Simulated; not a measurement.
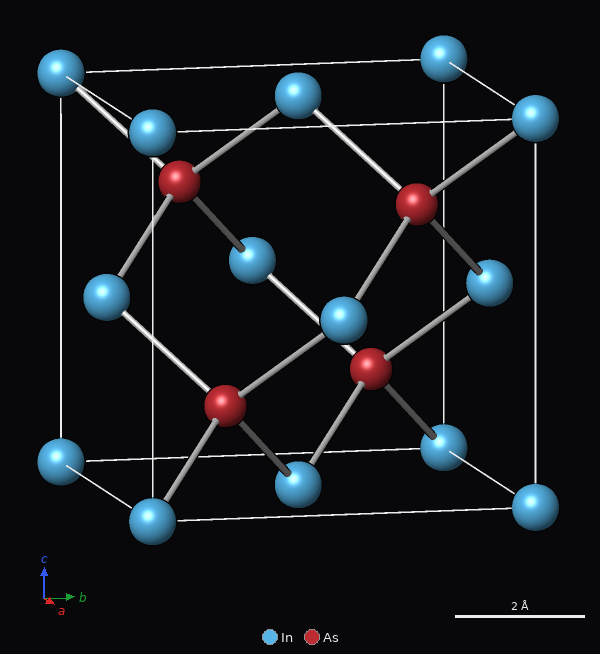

Reference structure: solid InAs (built on the measured structure type) at its r2SCAN-relaxed geometry. Style: ball-and-stick. Shown: the conventional cell (4 times the calculation's cell), slightly off an axis. Lengths and directions refer to the drawn axes.

Computed with DFT, PBE, plane waves, PAW. (plane-wave cutoff 420 eV; k-point mesh 8 × 8 × 8; occupations fermi dirac; smearing width 0.02 eV; no spin polarisation)

Now this is done to it. The cell is strained by +1.2 % along b and −1.1 % across it (volume −1.1 %). The atoms and the free axis were relaxed with r2SCAN under that strain, and this is a single point on that geometry.

> What does the calculation give for the changed structure?

It costs 5.6 meV per atom. The pressure goes from 2.0 to 2.7 GPa. The principal stresses (compression positive) are 2.1 GPa along b and 2.9 GPa across it. All forces vanish by symmetry. Among the bonded contacts that change: As–In 2.645 → 2.636 Å. The space group (tolerance 0.01 Å) goes from F-43m (No. 216) to I-4m2 (No. 119).

Time and hardware: of two timed runs behind this (PBE single point; inputs of 2 atoms), the shorter needed 3.3 s of wall time and the longer 5 s, on 4 threads of Intel Xeon at 2.5 GHz (Skylake/Cascade Lake). The hosts were shared, so the times are rough. The program was a development build.
